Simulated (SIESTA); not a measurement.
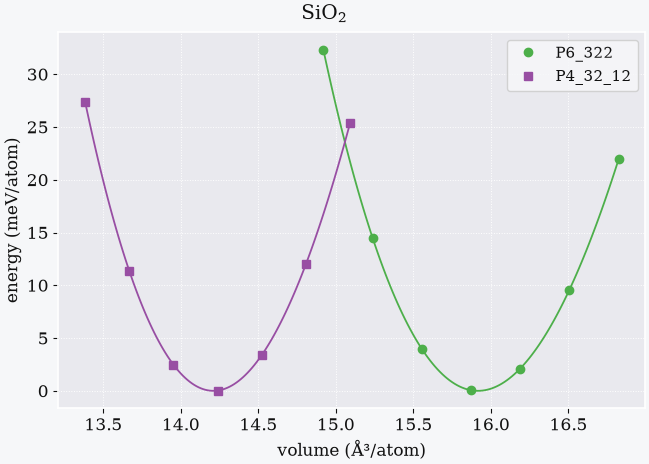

Plotted: energy against volume, with one curve for each structure, for SiO₂. Each energy curve has its own zero, so the curves don't rank the structures.

Method: DFT in numerical atomic orbitals with pseudopotentials, no spin polarisation; energies at scaled volumes of the given cell, shape and fractions fixed, counted from the fit's minimum, third-order Birch-Murnaghan fit (SIESTA 5.4.2). Level: LDA.

```
       setting                                                                     value
   occupations                                                               Fermi–Dirac
smearing width                                                                   0.05 eV
    potentials  PseudoDojo 0.4 standard, converted to PSML, two zetas on semicore shells
```

Settings that differ: P6_322: k mesh 4×4×2; P4_32_12: k mesh 4×4×3.

Q: Order the curves by fitted equilibrium volume, smallest first.

A: P4_32_12 14.210, P6_322 15.916 Å³/atom.

Q: Order the curves by fitted bulk modulus, smallest first.

A: P6_322 149.0, P4_32_12 164.6 GPa.

Note: mulliken charges mean little with such far-reaching orbitals; the atomic fractions, and in a volume scan the shape, are frozen while scaling, which makes layered, chain and framework solids too stiff.

Run times: of two timed runs behind this (LDA equation of state; inputs of 12 atoms), the shorter took 46 min of wall time and the longer 51 min, on one thread of Intel Xeon at 2.5 GHz (Skylake/Cascade Lake). The hosts were shared, so the times are rough.
